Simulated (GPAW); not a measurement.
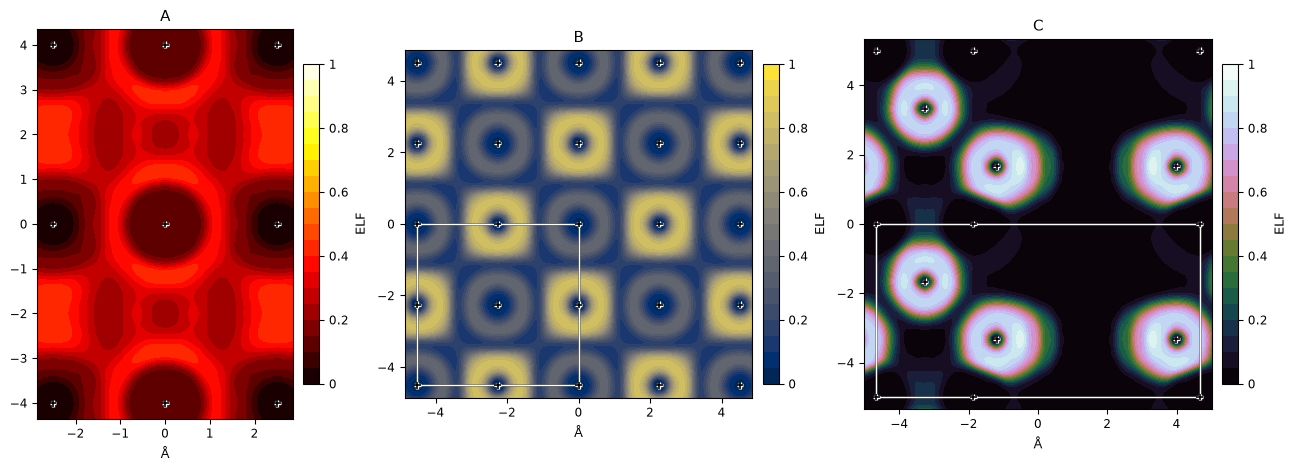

The ELF of 3 systems, each on a plane through atoms (crosses mark nuclei in the plane).

The calculation used Kohn-Sham DFT of a periodic cell, PBEsol, PAW data sets made by gpaw-setup for the functional (GPAW).

System 1: Co₂Ge, the (11̄0) plane of the conventional cell. Space group P6₃/mmc; a structure from a database of computed crystals, not necessarily the ambient phase; computed pressure about −9 GPa in this cell; spin-polarised.

System 2: HfN, the (010) plane of the conventional cell. Space group Fm-3m.

```cif
data_structure
_symmetry_space_group_name_H-M 'P 1'
_symmetry_Int_Tables_number 1
_cell_length_a 4.5120
_cell_length_b 4.5120
_cell_length_c 4.5120
_cell_angle_alpha 90.000
_cell_angle_beta 90.000
_cell_angle_gamma 90.000
_cell_volume 91.86
loop_
_atom_site_label
_atom_site_type_symbol
_atom_site_fract_x
_atom_site_fract_y
_atom_site_fract_z
_atom_site_occupancy
Hf1 Hf 0.00000 0.00000 0.00000 1
Hf2 Hf 0.50000 0.50000 0.00000 1
Hf3 Hf 0.50000 0.00000 0.50000 1
Hf4 Hf 0.00000 0.50000 0.50000 1
N1 N 0.50000 0.00000 0.00000 1
N2 N 0.00000 0.50000 0.00000 1
N3 N 0.00000 0.00000 0.50000 1
N4 N 0.50000 0.50000 0.50000 1
```

System 3: Al₂O₃, the (110) plane of the conventional cell. Space group P-6m2; a structure from a database of computed crystals, not necessarily the ambient phase; computed pressure about −3 GPa in this cell.

```
Al O
1.0
     2.88432    0.00000    0.00000
    -1.44216    2.49790    0.00000
     0.00000    0.00000    9.33675
Al O
2 3
Direct
  0.00000 0.00000 0.85001
  0.00000 0.00000 0.14999
  0.33333 0.66667 0.77768
  0.66667 0.33333 0.00000
  0.33333 0.66667 0.22232
```

Question: Which map belongs to which system?

Answer: Panel A is system 1, Co₂Ge: the plane holds Ge and Co. Co–Ge (2.51 Å): the ELF is about 0.35 at the midpoint. Panel B is system 2, HfN: the plane holds Hf and N. Hf–N (2.26 Å): the ELF peaks at about 0.80 in the valence shell of N, 0.6 Å from its nucleus, and drops to about 0.15 between the two atoms (no localised pair shows between them). Panel C is system 3, Al₂O₃: the plane holds Al and O. Al–O (1.80 Å): the ELF peaks at about 0.85 in the valence shell of O, 0.7 Å from its nucleus, and is about 0.60 at the midpoint.

Timing: 3 timed runs behind this (inputs of 2 to 6 atoms) needed 23 s to 9.4 min of wall time each, on one thread of Arm Neoverse V1 or Arm Neoverse V2. The hosts were shared, so the times are rough.
